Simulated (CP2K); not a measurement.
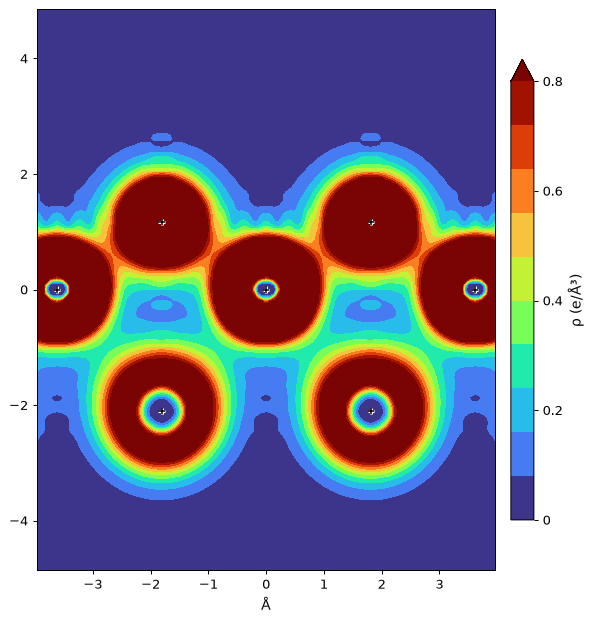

The valence electron density on a plane through atoms (crosses mark nuclei in the plane).

All numbers below come from Kohn-Sham DFT of a periodic cell, PBE, GTH-PBE with UZH-TZVP basis (CP2K).

Candidates:
A. ZrBrN, a = 3.62 Å, b = 9.02 Å, c = 5.46 Å, α = 90.00°, β = 130.98°, γ = 90.00°. Space group P2/c; a structure from a database of computed crystals, not necessarily the ambient phase; changed on purpose from its base cell (strain = 0.01).
B. Nb, a = 4.23 Å, b = 4.23 Å, c = 4.23 Å, α = 90.00°, β = 90.00°, γ = 90.00°. Space group Fm-3m.
C. CdTe, a = 6.41 Å, b = 6.41 Å, c = 6.41 Å, α = 90.00°, β = 90.00°, γ = 90.00°. Space group F-43m; computed pressure about 5 GPa in this cell.

Q: Which system is this?

A: Candidate A: ZrBrN on the (001) plane of the conventional cell, which holds Zr, Br and N. Zr–N (2.16 Å): ρ at the midpoint is about 0.65 e/Å³. Zr–Br (2.78 Å): ρ at the midpoint is about 0.31 e/Å³.

Run times: 3 timed runs behind this needed 44 s to 11 min of wall time each, on one thread of Intel Xeon Platinum 8259CL (Skylake/Cascade Lake) or Intel Xeon Platinum 8375C (Ice Lake). The hosts were shared with other jobs.
